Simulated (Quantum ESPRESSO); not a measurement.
## Geometry relaxation, with input and output: NiO (part 4 of 4)

Continued. System: NiO (2 atoms in the cell). Method: Kohn-Sham DFT of a periodic cell, PBE with XDM, JTH 2.0 PBE, spin-polarised (Quantum ESPRESSO 7.5); cutoff 680.28 eV, 4×4×4 k-mesh, fermi-dirac of 0.1 eV, collinear spins. The structure derives from an entry of the Crystallography Open Database.

Geometry of the input (Å; fractional positions):
```
0.0000  2.0859  2.0859
2.0859  0.0000  2.0859
2.0859  2.0859  0.0000
Ni 0.0055  -0.0251  0.0181
O  0.5168  0.5086  0.4568
```

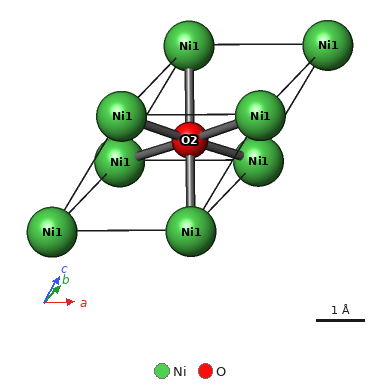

**Figure 1.** The geometry at step 3 of the log (ball-and-stick view of the cell of the calculation, seen at an oblique angle; atoms are numbered from 1 in the order of the input).

What the program printed, continued:
```
   -87.1631 -47.6178 -47.6013 -47.6012  -3.2816   8.6537  11.3286  11.3287
    12.6315  14.7606  14.7627  15.1778  15.7141  21.9321  26.2051  27.8799
    32.3392  32.3393  44.4040  47.1547  48.0186  48.0188

          k =-0.7071 0.3536 0.0000 (   724 PWs)   bands (ev):

   -87.1631 -47.6088 -47.6088 -47.6003  -3.1718   9.4711   9.4713  10.0335
    14.3757  14.3774  14.7617  15.5849  16.3212  24.3303  26.3081  26.3084
    29.1468  37.6944  37.6947  46.0575  47.1387  48.0818

          k =-0.1768-0.1768-0.1768 (   745 PWs)   bands (ev):

   -87.1656 -47.6053 -47.5912 -47.5911  -4.1283   9.4857  11.2073  11.2077
    14.1204  14.1217  14.2825  16.3805  16.3820  19.9275  27.8027  32.0091
    32.0092  36.0274  37.8698  37.8701  43.7035  46.7510

          k =-0.1768 0.1768 0.1768 (   745 PWs)   bands (ev):

   -87.1656 -47.6053 -47.5912 -47.5911  -4.1283   9.4857  11.2073  11.2077
    14.1204  14.1217  14.2825  16.3805  16.3820  19.9275  27.8027  32.0091
    32.0093  36.0274  37.8698  37.8701  43.7035  46.7512

          k = 0.1768-0.1768 0.1768 (   745 PWs)   bands (ev):

   -87.1656 -47.6053 -47.5912 -47.5911  -4.1283   9.4857  11.2073  11.2077
    14.1204  14.1217  14.2825  16.3805  16.3820  19.9275  27.8027  32.0091
    32.0092  36.0274  37.8698  37.8701  43.7035  46.7511

          k = 0.3536 0.3536 0.3536 (   718 PWs)   bands (ev):

   -87.1641 -47.6198 -47.5923 -47.5922  -3.3539   7.3822  10.4063  10.4067
    14.5426  14.5439  14.8974  17.5249  17.5264  21.1167  25.7703  29.6691
    29.6692  36.9720  41.3607  41.3611  42.1751  44.2826

          k = 0.3536-0.3536-0.3536 (   718 PWs)   bands (ev):

   -87.1641 -47.6198 -47.5923 -47.5922  -3.3539   7.3822  10.4063  10.4067
    14.5426  14.5439  14.8974  17.5249  17.5264  21.1167  25.7703  29.6691
    29.6692  36.9720  41.3608  41.3610  42.1751  44.2826

          k =-0.3536 0.3536-0.3536 (   718 PWs)   bands (ev):

   -87.1641 -47.6198 -47.5923 -47.5922  -3.3539   7.3822  10.4063  10.4067
    14.5426  14.5439  14.8974  17.5249  17.5264  21.1167  25.7703  29.6691
    29.6691  36.9720  41.3608  41.3610  42.1751  44.2826

          k = 0.0000 0.3536-0.0000 (   729 PWs)   bands (ev):

   -87.1651 -47.6036 -47.5940 -47.5939  -3.9887   9.3076  11.5969  11.5972
    13.1246  14.7286  14.7304  14.9591  15.8810  21.2261  28.8589  29.1082
    32.1841  32.1843  43.0451  43.2224  44.9291  44.9294

          k =-0.0000 0.0000 0.3536 (   729 PWs)   bands (ev):

   -87.1651 -47.6037 -47.5939 -47.5939  -3.9887   9.3077  11.5969  11.5969
    13.1263  14.7286  14.7286  14.9577  15.8821  21.2262  28.8589  29.1088
    32.1841  32.1842  43.0449  43.2225  44.9291  44.9292

          k = 0.1768 0.5303 0.5303 (   735 PWs)   bands (ev):

   -87.1636 -47.6150 -47.6009 -47.5974  -3.3253   8.4335  10.0176  10.7916
    13.8404  14.6578  14.8266  16.3521  16.3636  23.2025  25.4642  27.2907
    31.1661  34.7692  42.1412  43.9259  44.7026  46.3812

          k = 0.1768-0.5303-0.5303 (   735 PWs)   bands (ev):

   -87.1636 -47.6150 -47.6009 -47.5974  -3.3253   8.4335  10.0176  10.7916
    13.8404  14.6578  14.8266  16.3521  16.3636  23.2025  25.4642  27.2907
    31.1661  34.7692  42.1412  43.9259  44.7026  46.3812

          k =-0.1768 0.5303-0.5303 (   735 PWs)   bands (ev):

   -87.1636 -47.6150 -47.6009 -47.5974  -3.3253   8.4335  10.0176  10.7916
    13.8404  14.6578  14.8266  16.3521  16.3636  23.2025  25.4642  27.2907
    31.1661  34.7692  42.1412  43.9259  44.7026  46.3812

          k =-0.5303-0.1768-0.5303 (   735 PWs)   bands (ev):

   -87.1636 -47.6150 -47.6009 -47.5974  -3.3253   8.4335  10.0176  10.7916
    13.8404  14.6578  14.8266  16.3521  16.3636  23.2025  25.4642  27.2907
    31.1661  34.7692  42.1412  43.9258  44.7025  46.3812

          k = 0.5303 0.1768-0.5303 (   735 PWs)   bands (ev):

   -87.1636 -47.6150 -47.6009 -47.5974  -3.3253   8.4335  10.0176  10.7916
    13.8404  14.6578  14.8266  16.3521  16.3636  23.2025  25.4642  27.2907
    31.1661  34.7692  42.1412  43.9258  44.7025  46.3812

          k =-0.5303 0.1768 0.5303 (   735 PWs)   bands (ev):

   -87.1636 -47.6150 -47.6009 -47.5974  -3.3253   8.4335  10.0176  10.7916
    13.8404  14.6578  14.8266  16.3521  16.3636  23.2025  25.4642  27.2907
    31.1661  34.7692  42.1412  43.9258  44.7025  46.3812

          k = 0.5303-0.1768 0.5303 (   735 PWs)   bands (ev):

   -87.1636 -47.6150 -47.6009 -47.5974  -3.3253   8.4335  10.0176  10.7916
    13.8404  14.6578  14.8266  16.3521  16.3636  23.2025  25.4642  27.2907
    31.1661  34.7692  42.1412  43.9258  44.7025  46.3812

          k = 0.5303 0.5303-0.1768 (   735 PWs)   bands (ev):

   -87.1636 -47.6151 -47.6009 -47.5974  -3.3252   8.4334  10.0178  10.7914
    13.8420  14.6568  14.8257  16.3509  16.3648  23.2025  25.4643  27.2908
    31.1661  34.7694  42.1411  43.9257  44.7026  46.3811

          k =-0.5303 0.5303 0.1768 (   735 PWs)   bands (ev):

   -87.1636 -47.6151 -47.6009 -47.5974  -3.3252   8.4334  10.0178  10.7914
    13.8420  14.6568  14.8257  16.3509  16.3648  23.2025  25.4643  27.2908
    31.1661  34.7695  42.1411  43.9257  44.7026  46.3811

          k = 0.5303-0.5303 0.1768 (   735 PWs)   bands (ev):

   -87.1636 -47.6151 -47.6009 -47.5974  -3.3252   8.4334  10.0178  10.7914
    13.8420  14.6568  14.8257  16.3509  16.3648  23.2025  25.4643  27.2908
    31.1661  34.7694  42.1411  43.9257  44.7026  46.3811

          k =-0.5303-0.5303-0.1768 (   735 PWs)   bands (ev):

   -87.1636 -47.6151 -47.6009 -47.5974  -3.3252   8.4334  10.0178  10.7914
    13.8420  14.6568  14.8257  16.3509  16.3648  23.2025  25.4643  27.2908
    31.1661  34.7694  42.1411  43.9257  44.7026  46.3811

          k =-0.0000 0.3536 0.3536 (   742 PWs)   bands (ev):

   -87.1641 -47.6125 -47.6020 -47.5933  -3.4837   8.4776  10.1368  10.5634
    14.2525  14.6491  14.7924  15.6232  17.4745  22.7075  26.6772  26.6968
    31.0950  37.2144  39.0807  40.9686  44.7806  47.4676

          k =-0.3536-0.0000-0.3536 (   742 PWs)   bands (ev):

   -87.1641 -47.6126 -47.6020 -47.5934  -3.4838   8.4776  10.1368  10.5634
    14.2525  14.6491  14.7924  15.6231  17.4745  22.7075  26.6772  26.6968
    31.0951  37.2144  39.0807  40.9685  44.7806  47.4676

          k = 0.3536-0.0000-0.3536 (   742 PWs)   bands (ev):

   -87.1641 -47.6126 -47.6020 -47.5934  -3.4838   8.4776  10.1368  10.5634
    14.2525  14.6491  14.7924  15.6231  17.4745  22.7075  26.6772  26.6968
    31.0951  37.2144  39.0807  40.9685  44.7806  47.4676

          k = 0.3536 0.3536-0.0000 (   742 PWs)   bands (ev):

   -87.1641 -47.6125 -47.6020 -47.5933  -3.4837   8.4778  10.1366  10.5631
    14.2515  14.6510  14.7916  15.6245  17.4733  22.7076  26.6772  26.6966
    31.0951  37.2142  39.0810  40.9685  44.7806  47.4677

          k =-0.3536 0.3536-0.0000 (   742 PWs)   bands (ev):

   -87.1641 -47.6125 -47.6020 -47.5933  -3.4837   8.4778  10.1366  10.5631
    14.2515  14.6510  14.7916  15.6245  17.4733  22.7076  26.6772  26.6966
    31.0951  37.2142  39.0810  40.9685  44.7806  47.4678

          k =-0.0000-0.7071 0.0000 (   740 PWs)   bands (ev):

   -87.1631 -47.6178 -47.6013 -47.6013  -3.2816   8.6537  11.3286  11.3287
    12.6315  14.7607  14.7627  15.1779  15.7141  21.9321  26.2051  27.8799
    32.3392  32.3393  44.4039  47.1547  48.0186  48.0188

          k = 0.0000-0.0000-0.7071 (   740 PWs)   bands (ev):

   -87.1631 -47.6179 -47.6013 -47.6012  -3.2816   8.6536  11.3286  11.3287
    12.6331  14.7606  14.7607  15.1764  15.7155  21.9321  26.2050  27.8807
    32.3393  32.3393  44.4042  47.1547  48.0186  48.0187

          k = 0.3536-0.7071 0.0000 (   724 PWs)   bands (ev):

   -87.1631 -47.6088 -47.6087 -47.6003  -3.1718   9.4711   9.4713  10.0335
    14.3757  14.3774  14.7617  15.5849  16.3211  24.3303  26.3081  26.3084
    29.1469  37.6944  37.6946  46.0575  47.1386  48.0818

          k = 0.7071-0.0000 0.3536 (   724 PWs)   bands (ev):

   -87.1631 -47.6088 -47.6087 -47.6003  -3.1718   9.4711   9.4712  10.0336
    14.3757  14.3757  14.7638  15.5835  16.3225  24.3303  26.3082  26.3082
    29.1467  37.6944  37.6945  46.0572  47.1388  48.0818

     the Fermi energy is    15.5575 ev

* XDM dispersion
  a1 =     0.327500
  a2 (ang) =     2.767300
  a2 (bohr) =     5.229439

+ van der Waals energies, forces and stresses (Ry,bohr)
  Evdw(total,Ry)   =  -5.023045481732E-02
  Evdw(C6,Ry)      =  -2.568192811586E-02
  Evdw(C8,Ry)      =  -1.387732018198E-02
  Evdw(C10,Ry)     =  -1.067120651947E-02
  Fvdw (001,Ry/bohr) =   2.472013038492E-07  -1.686298383689E-07   6.549674931150E-09
  Fvdw (002,Ry/bohr) =  -2.472013038271E-07   1.686298383629E-07  -6.549674934757E-09
  sigma_vdw (Ry/bohr**3) =  -4.002596329843E-04  -2.071337998982E-10  -1.973122643312E-10
                            -2.071337998982E-10  -4.002596271187E-04  -1.979194373125E-10
                            -1.973122643312E-10  -1.979194373125E-10  -4.002596220122E-04
  sigma_vdw (GPa) =  -5.888022472357E+00  -3.047043389043E-06  -2.902563613002E-06
                     -3.047043389043E-06  -5.888022386072E+00  -2.911495435909E-06
                     -2.902563613002E-06  -2.911495435909E-06  -5.888022310952E+00

!    total energy              =    -470.78038227 Ry
     total all-electron energy =      -470.780382 Ry
     estimated scf accuracy    <          1.7E-13 Ry
     smearing contrib. (-TS)   =      -0.00238632 Ry
     internal energy E=F+TS    =    -470.77799595 Ry

     The total energy is F=E-TS. E is the sum of the following terms:
     one-electron contribution =    -211.04978062 Ry
     hartree contribution      =      95.01420272 Ry
     xc contribution           =     -37.62542441 Ry
     ewald contribution        =    -239.22329411 Ry
     Dispersion XDM Correction =      -0.05023045 Ry
     one-center paw contrib.   =     -77.84346908 Ry

     total magnetization       =     1.43 Bohr mag/cell
     absolute magnetization    =     1.43 Bohr mag/cell

     convergence has been achieved in   7 iterations

     Forces acting on atoms (cartesian axes, Ry/au):

     atom    1 type  1   force =    -0.00016863    0.00010351   -0.00000226
     atom    2 type  2   force =     0.00016863   -0.00010351    0.00000226

     Total force =     0.000280     Total SCF correction =     0.000002
     Energy error            =      1.9E-07 Ry
     Gradient error          =      1.7E-04 Ry/Bohr

     bfgs converged in   6 scf cycles and   5 bfgs steps
     (criteria: energy <  1.0E-05 Ry, force <  4.0E-04 Ry/Bohr)

     End of BFGS Geometry Optimization

     Final energy             =    -470.7803822688 Ry

     File ./tmp/pwscf.bfgs deleted, as requested
Begin final coordinates

ATOMIC_POSITIONS (crystal)
Ni               0.0109793051       -0.0080390504       -0.0125414492
O                0.5113096949        0.4916200504        0.4874004492
End final coordinates

=------------------------------------------------------------------------------=
   JOB DONE.
=------------------------------------------------------------------------------=
```

Trajectory as extended XYZ (Å, eV, eV/Å), 6 frames, from step=0 to step=5:
```
2
Lattice="0.0000 2.0859 2.0859 2.0859 0.0000 2.0859 2.0859 2.0859 0.0000" Properties=species:S:1:pos:R:3:forces:R:3 step=0 energy=-6405.23831
Ni   -0.0145    0.0492   -0.0408   -0.2456  -0.5129   0.4445
O     2.0137    2.0308    2.1390    0.2456   0.5129  -0.4445
2
Lattice="0.0000 2.0859 2.0859 2.0859 0.0000 2.0859 2.0859 2.0859 0.0000" Properties=species:S:1:pos:R:3:forces:R:3 step=1 energy=-6405.25778
Ni   -0.0196    0.0386   -0.0317   -0.2146  -0.4081   0.3634
O     2.0188    2.0414    2.1298    0.2146   0.4081  -0.3634
2
Lattice="0.0000 2.0859 2.0859 2.0859 0.0000 2.0859 2.0859 2.0859 0.0000" Properties=species:S:1:pos:R:3:forces:R:3 step=2 energy=-6405.27438
Ni   -0.0256    0.0272   -0.0216   -0.1655  -0.2923   0.2655
O     2.0248    2.0527    2.1197    0.1655   0.2923  -0.2655
2
Lattice="0.0000 2.0859 2.0859 2.0859 0.0000 2.0859 2.0859 2.0859 0.0000" Properties=species:S:1:pos:R:3:forces:R:3 step=3 energy=-6405.28954
Ni   -0.0349    0.0104   -0.0064   -0.0803  -0.1272   0.1189
O     2.0341    2.0695    2.1045    0.0803   0.1272  -0.1189
2
Lattice="0.0000 2.0859 2.0859 2.0859 0.0000 2.0859 2.0859 2.0859 0.0000" Properties=species:S:1:pos:R:3:forces:R:3 step=4 energy=-6405.29341
Ni   -0.0427   -0.0031    0.0059   -0.0068   0.0009   0.0021
O     2.0419    2.0830    2.0922    0.0068  -0.0009  -0.0021
2
Lattice="0.0000 2.0859 2.0859 2.0859 0.0000 2.0859 2.0859 2.0859 0.0000" Properties=species:S:1:pos:R:3:forces:R:3 step=5 energy=-6405.29341
Ni   -0.0429   -0.0033    0.0061   -0.0043   0.0027  -0.0001
O     2.0421    2.0832    2.0920    0.0043  -0.0027   0.0001
```

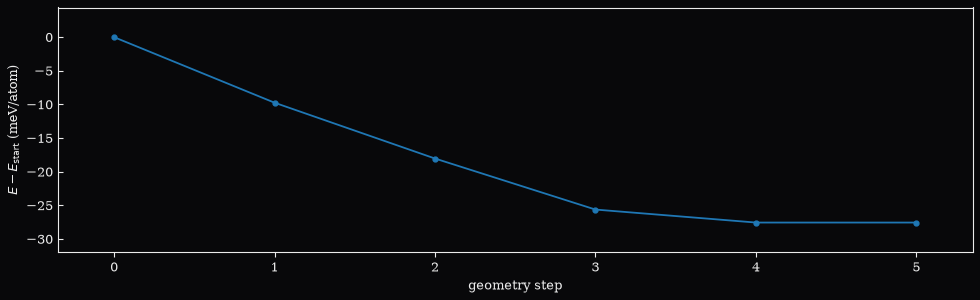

**Figure 2.** Progress of the relaxation, step by step (steps are counted from 0).

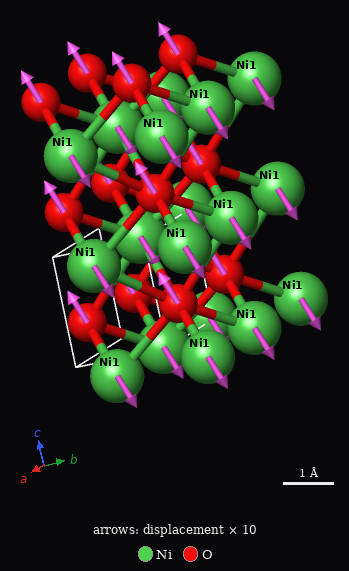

**Figure 3.** The starting structure with the displacements as pink arrows, magnified 10 times (ball-and-stick view of the cell of the calculation, repeated 2 × 2 × 3, seen slightly off an axis). The largest moves, 0.076 Å, are those of Ni1 and O2. By element the largest moves are Ni 0.076 Å, O 0.076 Å. The cell doesn't change. Distances before and after: Ni1–O2 2.193 → 2.085 Å. Among the angles that change: O2–Ni1–O2 172.3° → 180.0°, Ni1–O2–Ni1 172.3° → 180.0°, O2–Ni1–O2 173.5° → 179.9°. The space group (tolerance 0.01 Å) goes from P1 (No. 1) to Fm-3m (No. 225). After 5 geometry steps the energy has fallen by 27.6 meV per atom. The largest force component goes from 0.51 to 0.0043 eV/Å. (Atoms are counted from 1 in the order of the input.)

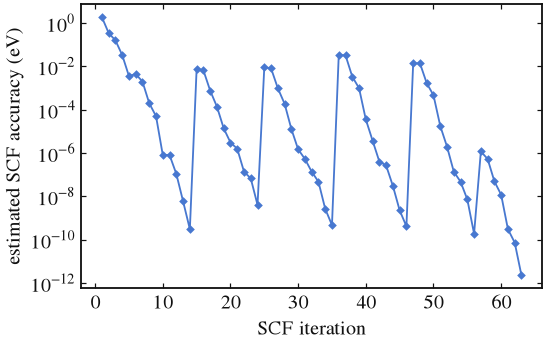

**Figure 4.** Convergence of the self-consistent field: estimated SCF accuracy against the iteration. The field takes 63 iterations in all.

Summary:

```tsv
quantity	value
outcome	converged
space group (tolerance 0.01 Å)	P1 (1) → Fm-3m (225)
electrons treated	24
free energy	−6405.2934 eV
Fermi energy	15.557 eV
gap on the k-point mesh	none (metallic)
net moment of the cell	1.43 μB
integrated absolute moment	1.43 μB
final volume	18.15 Å³
largest force (length of the vector) at the end	0.005 eV/Å
final cell	a = 2.950 Å, b = 2.950 Å, c = 2.950 Å, α = 60.00°, β = 60.00°, γ = 60.00°
wall time	1.9 min
peak memory	0.12 GiB
```

Remarks:

Points of doubt noted for this run: coarse mesh. The k-point mesh may be coarse for a cell of this size, so the results may not be converged.

Hardware used: one thread of AMD EPYC 7B13 (Zen 3). The host was shared with other jobs.
